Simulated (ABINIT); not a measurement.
System: HfO2, space group Pnma (No. 62), 12 atoms in the cell.

Space group Pnma (No. 62). a = 5.556 Å, b = 3.334 Å, c = 6.505 Å, α = 90.00°, β = 90.00°, γ = 90.00°
```csv
atom,site,symmetry,x,y,z
Hf,4c,.m.,0.7487,0.7500,0.6079
O,4c,.m.,0.6395,0.2500,0.4234
O,4c,.m.,0.5208,0.2500,0.8415
```

Level of theory: r2SCAN, JTH PAW PBE v2.0, no spin polarisation, no spin-orbit coupling, 3×5×2 k mesh, 762 eV cutoff; code ABINIT 10.8.3 (patched build).

What will the band structure look like? The path is Γ–X–S–Y–Γ–Z–U–R–T–Z.

A wide-gap semiconductor or insulator. The gap along this path is 3.93 eV and direct: both edges lie at Γ. The top valence level at Γ is a single band, not degenerate (spin aside). The next level lies only 0.05 eV lower. The top valence band spans 0.8 eV and the lowest conduction band 2.4 eV. The direct gaps are 6.01 eV at T, 6.38 eV at X and 6.92 eV at S.

The k mesh is coarse (spacing up to 0.48 Å⁻¹), so the values aren't converged. The PAW data sets were made with another functional. Spin-orbit coupling is left out, which matters for Hf. LDA, GGA and most meta-GGA functionals understate gaps. The cell is at −7 GPa in this functional. The usual form of HfO2 is monoclinic. In reduced coordinates of the cell that was run, X is (0, −0.5, 0), S is (−0.5, −0.5, 0), Y is (−0.5, 0, 0), Z is (0, 0, −0.5), U is (0, −0.5, −0.5), R is (−0.5, −0.5, −0.5) and T is (−0.5, 0, −0.5).

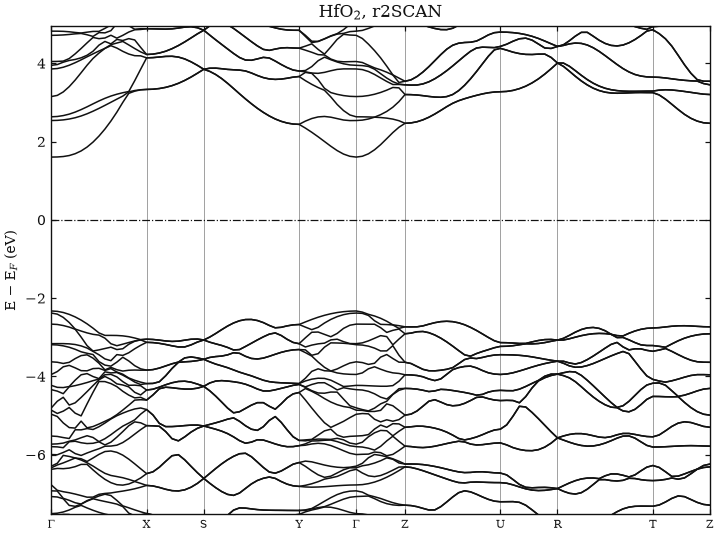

Band structure. Energies are counted from the Fermi level. The path runs straight from each named point to the next.

Time and hardware: the r2SCAN band structure behind this (12 atoms in its input) took 34 min of wall time on 4 MPI ranks of Intel Xeon Platinum 8488C (Sapphire Rapids). Launch command: `mpirun --bind-to none -np 4 abinit run.abi > log 2>&1`. The host was shared, so the time is rough.
